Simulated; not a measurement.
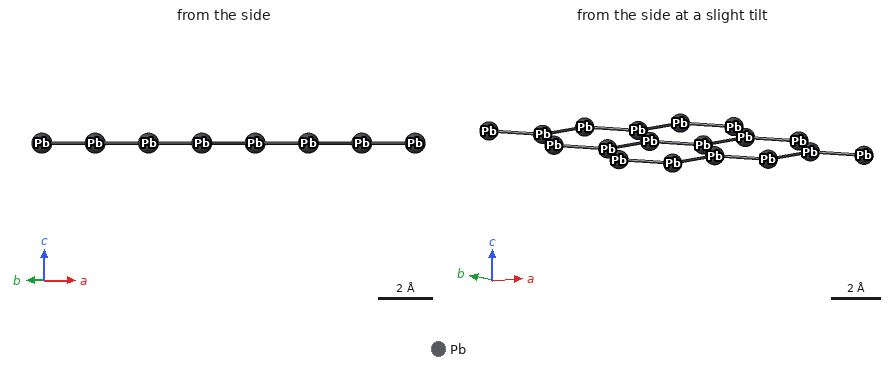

A ball-and-stick picture of a periodic sheet, seen from the side and from the side at a slight tilt. The surface normal points up in side views; the vacuum is left out. 3×3 cells are drawn in the plane, with atoms at the edges repeated.

The cell holds 2 Pb.

### What is its extent along the surface normal?

About 0.0 Å from the lowest to the highest atom.

### How are the atoms bonded?

Pb is coordinated by three Pb in a trigonal planar arrangement at about 2.3 Å. The contacts within bonding distance build Pb layers parallel to the surface.

It derives from a structure listed in the Materials Project, with elements exchanged, so it need not be a known form of the compound. The cell was then strained or its atoms displaced on purpose. It was the input of a calculation with the program.

At this level of theory the run's own cell isn't at rest (compressed, at 20 GPa), so its distances can differ from those at equilibrium, the more so the softer the solid.

The PBE single point behind this (2 atoms in its input) took 12 s of wall time on one thread (processor not recorded). The program was a development build.
